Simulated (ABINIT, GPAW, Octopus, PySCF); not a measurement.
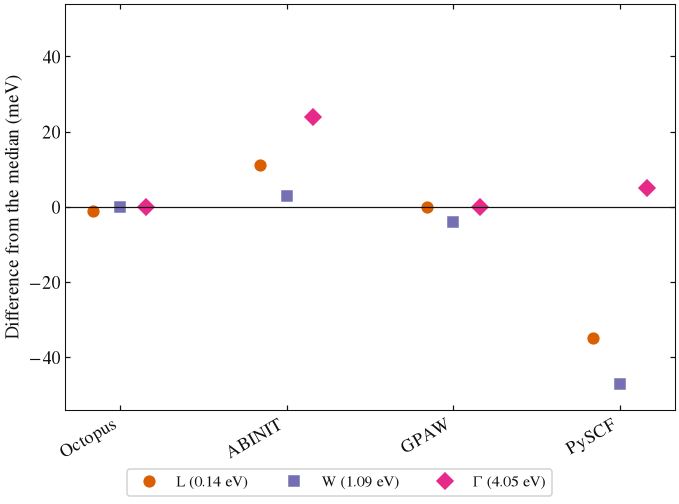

Lowest conduction level at each named k point, counted from the valence-band top at L, for rocksalt GeSe, space group Fm-3m, 2 atoms in the primitive cell; cubic a = 5.617 Å. Four programs ran PBE (no spin polarisation, no spin-orbit coupling) on the same cell and 8×8×8 k mesh. The plot shows each result less the median of the plane-wave and real-space runs, which the legend gives.

**What spread should one expect between these programs?**

The plane-wave and real-space programs (GPAW, Octopus and ABINIT) agree within 25 meV at these points; their potentials differ as well, also in the shells treated as valence. PySCF departs by up to −47 meV (at W). At a point that isn't plotted the departure is larger: +1688 meV for PySCF at X.

| program | kind | valence electrons | L (eV) | W (eV) | Γ (eV) |
| --- | --- | --- | --- | --- | --- |
| Octopus | real-space grid | 30 | 0.136 | 1.088 | 4.053 |
| ABINIT | plane waves | 20 | 0.148 | 1.091 | 4.077 |
| GPAW | plane waves | 10 | 0.137 | 1.084 | 4.053 |
| PySCF | local basis | 10 | 0.102 | 1.041 | 4.058 |

Settings. pseudodojo_pbe (PseudoDojo 0.5, PBE), Fermi-Dirac smearing of 0.05 eV (Octopus). JTH PAW PBE v2.0, 599 eV cutoff, Fermi-Dirac smearing of 0.05 eV (ABINIT 10.8.3 (patched build)). GPAW PAW data sets (gpaw-data 1.2.1), 600 eV cutoff, Fermi-Dirac smearing of 0.05 eV (GPAW). DZVP-MOLOPT-SR/GTH-PBE (potentials made for PBE), 8×8×8 k mesh in the self-consistent step, Fermi-Dirac smearing of 0.05 eV (PySCF 2.14.0).

Spin-orbit coupling is left out, which matters for Se and Ge. LDA, GGA and most meta-GGA functionals understate gaps. The usual form of GeSe is layered orthorhombic. PySCF: the basis of atomic orbitals isn't converged, which shifts gaps and empty levels.

Wall time with 2 atoms in the input: PySCF, 62 s on 4 threads. The hosts were shared with other jobs.
